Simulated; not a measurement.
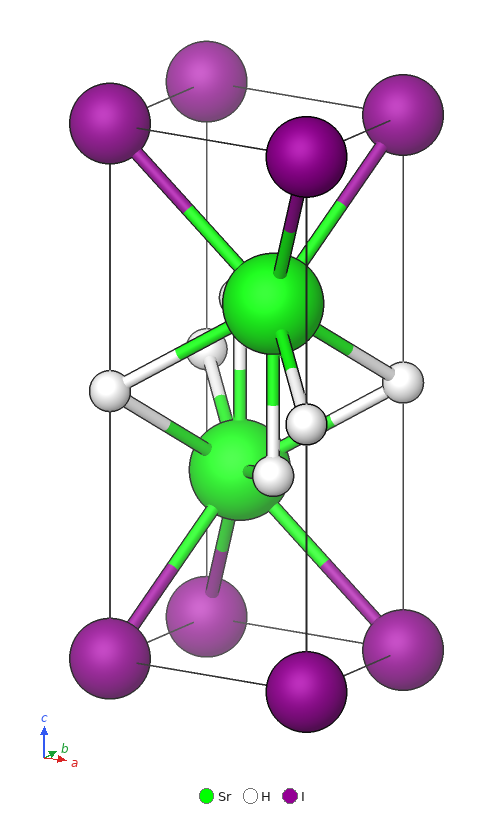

Ball-and-stick representation of a periodic structure, projected slightly off an axis. The wireframe shows the conventional unit cell.

The lattice constants are a = 4.236 Å, b = 4.236 Å, c = 7.674 Å, α = 90.00°, β = 90.00°, γ = 120.00°.

The composition is Sr2H3I.

> Determine the space group.

P-3m1 (No. 164), with Sr on 2d, H on 1b, H on 2d and I on 1a.

> Describe the bonded network.

The bonds build a three-dimensional framework.

Starting structure: a structure listed in the Materials Project. Earlier steps of the study, as a rule a relaxation of our own, may have changed the cell and positions, so they can lie some per cent off the listed ones. The program was used for an electronic-structure calculation on it.

Timing: the LDA single point behind this (6 atoms in its input) needed 3.3 s of wall time on 4 threads of Arm Neoverse V2, with a peak memory of 0.48 GiB. The host was shared with other jobs. The program was a development build.
